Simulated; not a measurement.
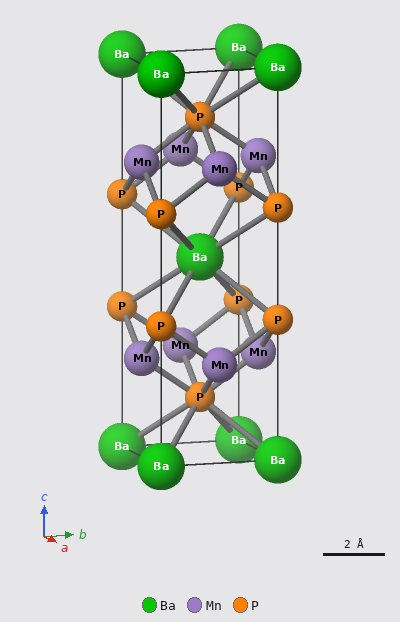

Fig. 1: The input geometry (ball-and-stick view of the cell 2 times as large as that of the calculation, set on its symmetry axes, seen slightly off an axis). Near neighbours in the crystal (not all of them lie inside the picture): Ba has 8 P at 3.41 Å; Mn has 4 P at 2.46 Å; P has 4 Ba at 3.41 Å and 4 Mn at 2.46 Å.

# Run report: BaMn₂P₂, single-point calculation (part 1 of 2)

BaMn₂P₂ (I4/mmm, 5 atoms in the cell), computed with DFT PBE, scalar-relativistic, plane waves, PAW, spin-polarised.

The structure derives from an entry of the Crystallography Open Database. Figures and captions count atoms from 1; the log counts them from 0 in places.

**The input**
```yaml
crystal:
  lattice:
    - [-2.0185, 2.0185, 6.5305]
    - [2.0185, -2.0185, 6.5305]
    - [2.0185, 2.0185, -6.5305]
  atoms:
    - { symbol: Ba, position: [0.0, 0.0, 0.0] }
    - { symbol: Mn, position: [0.75, 0.25, 0.5], spin: 2.32 }
    - { symbol: Mn, position: [0.25, 0.75, 0.5], spin: 2.32 }
    - { symbol: P, position: [0.357, 0.357, 0.0], spin: -0.12 }
    - { symbol: P, position: [0.643, 0.643, 0.0], spin: -0.12 }
basis:
  ecutwfc: 420
kpoints:
  mp_grid: { grid: [12, 12, 12] }
hamiltonian:
  xc: pbe
scf:
  occupations: { method: gaussian, width: 0.1 }
output:
  forces: true
  stress: true
  eigenvalues: true
  populations: true
  write_density: true
  write_potential: true
  elf: true
  volumetric_format: npy
magnetization:
  spin_polarized: true
```

Run on 1 thread of Arm Neoverse V2, 24 GiB of memory available, shared host.

Launched with:
```bash
dft run input.yaml --threads 1 --pin off --max-ram 2560MiB --backend cpu --events-out ev --progress --plain --runs-dir out
```

**Log**
```
basis.fft_grid_basis auto: the FFT boxes are laid along the combinations [[1, -1, 0], [0, 1, 0], [1, 0, 1]] of the cell's own vectors, 5.709, 7.127 and 4.037 Å long. The dense box has 40×48×27 points. Along the cell's own vectors, as sized, it would have 48×48×48, 2.13 times as many. Of the 16 symmetry operations that the crystal satisfies within crystal.symmetry.tolerance (time reversal apart; of a slab, those that keep its plane) the dense box along the cell's own vectors carries 16, and the one as laid loses 14 of those. basis.fft_grid_basis: typed keeps the cell's own vectors: state it where this run's energies or levels are differenced outside the engine with another run's, or held beside a run that keeps those vectors. Those combinations have planes normal to reciprocal vector 3, as the cell's own vectors have. Each planar average written beside output.write_density, output.write_potential has a row for each plane of the box: 27. The volumetric files lie along those combinations, not along the cell's own vectors: a cube or XSF file states them, and fields.json those of NumPy files.
Engine: dft, aarch64-unknown-linux-gnu
Pseudopotentials: kind: paw
Pseudopotential: Ba, paw, valence charge 10, recommended cutoff 420 eV (normal), Ba.paw
Pseudopotential: Mn, paw, valence charge 15, recommended cutoff 420 eV (normal), Mn.paw
Pseudopotential: P, paw, valence charge 5, recommended cutoff 420 eV (normal), P.paw
Functional definition: PBE
  parameter kappa = 0.804
  parameter beta = 0.06672455060314922
  exchange = pbe_x(kappa = kappa, mu = beta*pi^2/3)
  correlation = pbe_c(beta = beta)
Crystal: 5 atoms, lattice volume = 106.430 Å³
Basis set: ecut = 420 eV, 2073 PW (Γ), FFT grids on a1−a2, a2, a1+a3, exchange–correlation on 80×96×54 points (8 copies of the dense FFT grid, shifted against one another)
Bands: 33, of which v1, the nominal top of the filled ones, is band 25 counted from 1 (24 counted from 0)
Symmetry: 16 space group operations
Space group: I4/mmm (ITA 139), of the structure as read, at distance tolerance 4.7e-5 Å
Magnetic group: BNS 139.531 (UNI 1191), of the structure as read, at distance tolerance 4.7e-5 Å
k-points: 163 of 1728
Non-local potential: Ba, projectors of the file, l = 0: 3, l = 1: 2, l = 2: 2, l = 3: 2
Non-local potential: Mn, projectors of the file, l = 0: 3, l = 1: 2, l = 2: 3, l = 3: 1
Non-local potential: P, projectors of the file, l = 0: 2, l = 1: 2, l = 2: 2
PAW form: soft (Blöchl's): semilocal exchange-correlation on the pseudo side does not see the compensation charge
PAW one-centre angular grid: Ba, 194 points (default); XC on 64 Gauss nodes
PAW one-centre angular grid: Mn, 590 points (default); XC on 64 Gauss nodes
PAW one-centre angular grid: P, 110 points (default); XC on 64 Gauss nodes
Initial density: superposition of atomic densities (chi_scale 0.1, normalization cell, long waves kept (reshape's long-wave potential 0.04 eV rms))
Starting moments: Σ|m| = 4.88 μB on 4 of 5 sites
Initial wavefunctions: pseudopotential atomic-orbital guess
Functional: x = pbe(κ = 0.804, μ = 0.2195149727645171), c = pbe(β = 0.06672455060314922)
SCF iter   1: F=—  HF=-15259.869040 eV  |F-HF|=—  |Δ(HF+E_count)|=         —  Δρ=3.24e-2 (↑2.04e-2 ↓3.24e-2)  dr2=4.97e0  dr2_m=1.92e-1  M=4.428 μB ∫|m|=5.146 μB  β_m=0.30  ethr=3.10e-3  ⟨swp⟩=8.5  Hψ=53604  notcnv=0
Mixer restart at iter 1: flushing history
preconditioner: auto → Kerker (q_TF=auto, 2.406 Å⁻¹)  [metal: Δε(μ)=0.005 eV  Ē_g=7.432 eV  σ=0.100 eV  W_gap=0.03  n_scr=32 (ndim 8)  ℏωp=20.4 eV  f_vac=0.000  D(μ)=3.73/eV (n_scr^D=32)]
spin=Collinear: Kerker preconditioning applied to the charge; magnetization (m = ρ↑ − ρ↓) channel mixes plain (no charge-response kernel on spin).
SCF iter   2: F=—  HF=-15259.675456 eV  |F-HF|=—  |Δ(HF+E_count)|=   1.94e-1  Δρ=1.71e-2 (↑1.71e-2 ↓1.63e-2)  dr2=1.16e0  dr2_m=1.81e-1  M=4.516 μB ∫|m|=5.224 μB  β_m=0.38  ethr=3.10e-3  ⟨swp⟩=2.9  Hψ=17811  notcnv=0  defer=563
SCF iter   3: F=—  HF=-15260.793693 eV  |F-HF|=—  |Δ(HF+E_count)|=    1.12e0  Δρ=1.01e-2 (↑1.01e-2 ↓7.43e-3)  dr2=2.46e-1  dr2_m=3.36e-2  M=4.450 μB ∫|m|=5.139 μB  β_m=0.54  ethr=2.33e-3  ⟨swp⟩=2.4  Hψ=12821  notcnv=0  defer=563
SCF iter   4: F=—  HF=-15261.622700 eV  |F-HF|=—  |Δ(HF+E_count)|=   8.29e-1  Δρ=4.69e-3 (↑2.97e-3 ↓4.69e-3)  dr2=7.32e-2  dr2_m=3.88e-3  M=4.358 μB ∫|m|=5.061 μB  β_m=0.77  ethr=4.93e-4  ⟨swp⟩=2.6  Hψ=19998  notcnv=0  defer=563
SCF iter   5: F=—  HF=-15261.726979 eV  |F-HF|=—  |Δ(HF+E_count)|=   1.04e-1  Δρ=1.12e-3 (↑8.84e-4 ↓1.12e-3)  dr2=1.38e-2  dr2_m=5.83e-5  M=4.324 μB ∫|m|=5.034 μB  β_m=0.88  ethr=1.46e-4  ⟨swp⟩=3.0  Hψ=21262  notcnv=0  defer=494
SCF iter   6: F=—  HF=-15261.726508 eV  |F-HF|=—  |Δ(HF+E_count)|=   4.71e-4  Δρ=9.34e-4 (↑9.34e-4 ↓8.04e-4)  dr2=2.94e-3  dr2_m=2.95e-5  M=4.327 μB ∫|m|=5.027 μB  β_m=0.94  ethr=2.75e-5  ⟨swp⟩=2.1  Hψ=13912  notcnv=0  defer=479
SCF iter   7: F=—  HF=-15261.726568 eV  |F-HF|=—  |Δ(HF+E_count)|=   5.95e-5  Δρ=8.97e-4 (↑8.97e-4 ↓2.75e-4)  dr2=1.20e-3  dr2_m=1.21e-4  M=4.348 μB ∫|m|=5.046 μB  β_m=0.97  ethr=5.88e-6  ⟨swp⟩=2.3  Hψ=20513  notcnv=0  defer=479
SCF iter   8: F=—  HF=-15261.726599 eV  |F-HF|=—  |Δ(HF+E_count)|=   3.11e-5  Δρ=5.05e-4 (↑5.05e-4 ↓1.36e-4)  dr2=4.47e-4  dr2_m=3.67e-5  M=4.346 μB ∫|m|=5.045 μB  β_m=0.99  ethr=2.40e-6  ⟨swp⟩=2.0  Hψ=12224  notcnv=0  defer=479
SCF iter   9: F=—  HF=-15261.726556 eV  |F-HF|=—  |Δ(HF+E_count)|=   4.34e-5  Δρ=1.43e-4 (↑1.43e-4 ↓3.24e-5)  dr2=3.71e-5  dr2_m=3.83e-6  M=4.345 μB ∫|m|=5.044 μB  β_m=0.99  ethr=8.93e-7  ⟨swp⟩=2.0  Hψ=15356  notcnv=0  defer=479
SCF iter  10: F=—  HF=-15261.726549 eV  |F-HF|=—  |Δ(HF+E_count)|=   6.29e-6  Δρ=1.65e-5 (↑1.65e-5 ↓7.41e-6)  dr2=5.18e-7  dr2_m=8.96e-8  M=4.345 μB ∫|m|=5.044 μB  β_m=1.00  ethr=7.41e-8  ⟨swp⟩=2.1  Hψ=17690  notcnv=0  defer=479
SCF iter  11: F=—  HF=-15261.726549 eV  |F-HF|=—  |Δ(HF+E_count)|=   2.34e-7  Δρ=3.71e-6 (↑3.71e-6 ↓2.33e-6)  dr2=2.68e-8  dr2_m=1.47e-9  M=4.345 μB ∫|m|=5.045 μB  β_m=1.00  ethr=1.04e-9  ⟨swp⟩=2.2  Hψ=19163  notcnv=0  defer=479
SCF iter  12: F=-15261.726549 eV  HF=-15261.726549 eV  |F-HF|=2.40e-8  |Δ(HF+E_count)|=   7.96e-9  Δρ=2.04e-6 (↑2.04e-6 ↓1.95e-6)  dr2=2.66e-8  dr2_m=3.99e-11  M=4.345 μB ∫|m|=5.045 μB  ethr=5.36e-11  ⟨swp⟩=14.5  Hψ=96599  notcnv=0
SCF 1 converged in 12 iterations: F = -15261.726549 eV  dr2 = 2.66e-8
  greatest PAW one-centre occupation: 1.000 electrons in one spin orbital (limit 2), on the Mn atom at site 2 (counted from 0), in its partial waves of l = 1
Initial density: read from a saved state, or passed on in memory by an earlier SCF of this step, an earlier step, the calling program or the single point that the run made first
Starting moments: Σ|m| = 4.88 μB on 4 of 5 sites; this step starts from the density that it was given
Initial wavefunctions: those read from a saved state, or passed on in memory by an earlier step or the calling program
iter 1 solved again at ethr=5.32e-11 eV; its pass at ethr=2.00e-6 eV (dr2=2.66e-8 eV) is discarded
```

The PBE single point behind this (5 atoms in its input) took 3.1 min on one thread of Arm Neoverse V2. The machine was shared with other jobs. The program was a development build.
